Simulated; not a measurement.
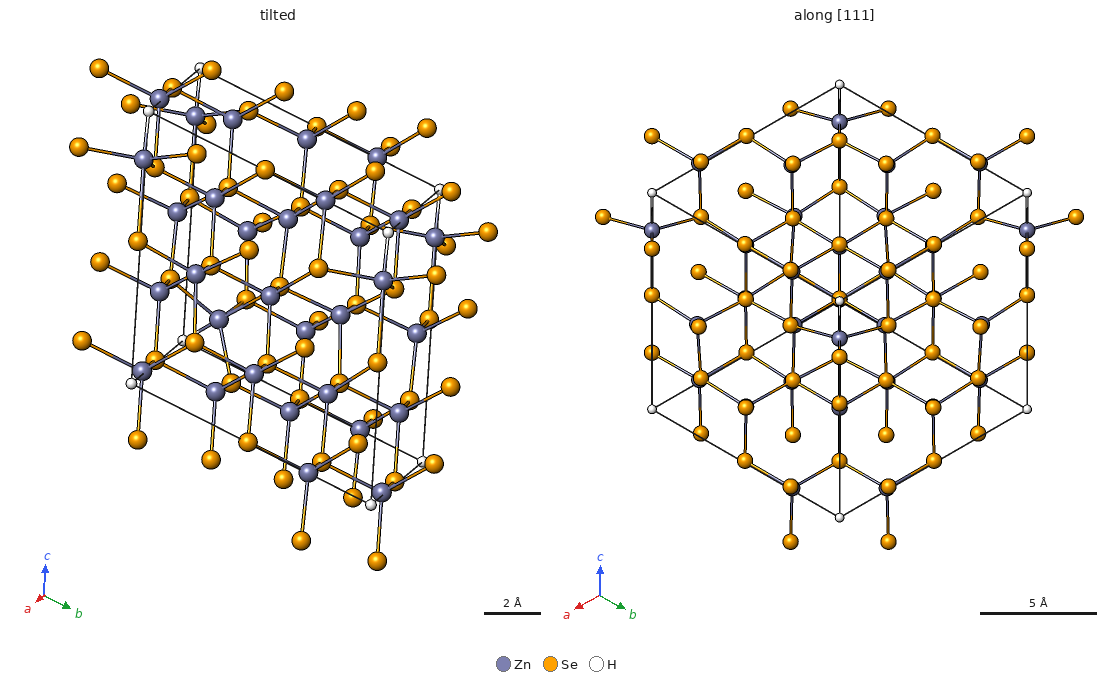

Figure: ball-and-stick view slightly off an axis and along [111]. Atoms at the boundary of the simulation cell (the box) are drawn once for each face, edge or corner they touch. Some neighbours outside the box are added. Cell: a = 9.928 Å, b = 9.928 Å, c = 9.928 Å, α = 109.47°, β = 109.47°, γ = 109.47°.

Describe the crystal.

This is Zn₁₆HSe₁₆. Cell content: 16 Zn, 1 H, 16 Se, that is 1 formula unit. Each Se has four Zn at about 2.4 to 3.0 Å. About every H there are two Zn in a bent arrangement at about 1.7 Å. The bonds build a three-dimensional framework.

The model was built from a structure listed in the Materials Project, repeated into a supercell with a point defect put in. The atoms were relaxed in a fixed cell with DFT PBE, scalar-relativistic, plane waves, PAW.

A run of the PBE relaxation behind this (33 atoms in its input) took 7.2 min on 4 threads of Intel Xeon 6975P-C (Granite Rapids), with a peak memory of 3.8 GiB. The host was shared, so the time is rough. The program was a development build.
